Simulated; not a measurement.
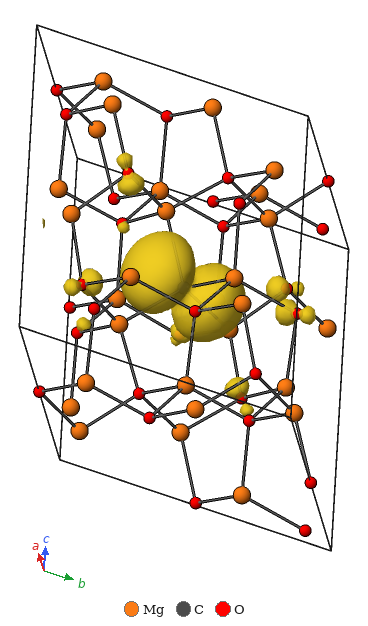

Figure 1: C on an oxygen site in MgO (48-site supercell, relaxed). Density of the Kohn–Sham states between −0.42 and −0.25 eV from the Fermi level (set midway between the highest filled and lowest empty level), scaled to one electron: yellow surface at 0.02 1/Å³, in the supercell (defect at the centre) seen at an oblique angle.

Host space group P6_3mc; k mesh 2×2×2, Gaussian smearing of 0.05 eV; spin-polarised. The host cell comes from a database of computed structures, not from a measurement. Periodic copies of the defect are only 7.6 Å apart, so its states may overlap. The defect started at one place with small seeded moments; other sites and spin states weren't tried.

The calculation used DFT PBE, scalar-relativistic, plane waves, PAW.

The plotted fields are those of the smooth pseudo-waves, so they aren't physical inside the PAW spheres.

Is this a localised defect state, and where does it sit?

Answer. The state is localised: over 95 % of it stands above the even share that like atoms far from the site hold, and about 80 % lies on the five atoms within 2.2 Å of the site, out of 48. The largest shares are on the C atom at the site (75 %). Shares are sums over atomic cells sized by the Bader volumes. Projected on a minimal set of atomic orbitals, a measure other than the cells, its character is C 2p (80 %) and O 2p (15 %). The window holds 1 spin-orbital, filled, all of one spin. The perfect supercell's gap on this k mesh is 3.5 eV (semilocal functionals narrow gaps, and a coarse mesh can miss the band edges).

Time and hardware: 4 timed runs behind this (inputs of 48 atoms) needed 7 s to 3.5 min of wall time each, on 4 threads of Arm Neoverse V2. Launch command: `dft run input.yaml --threads 4 --pin off --max-ram 10240MiB --backend cpu --events-out ev --progress --plain --runs-dir out`. The machines were shared, so the times are rough. The program was a development build.
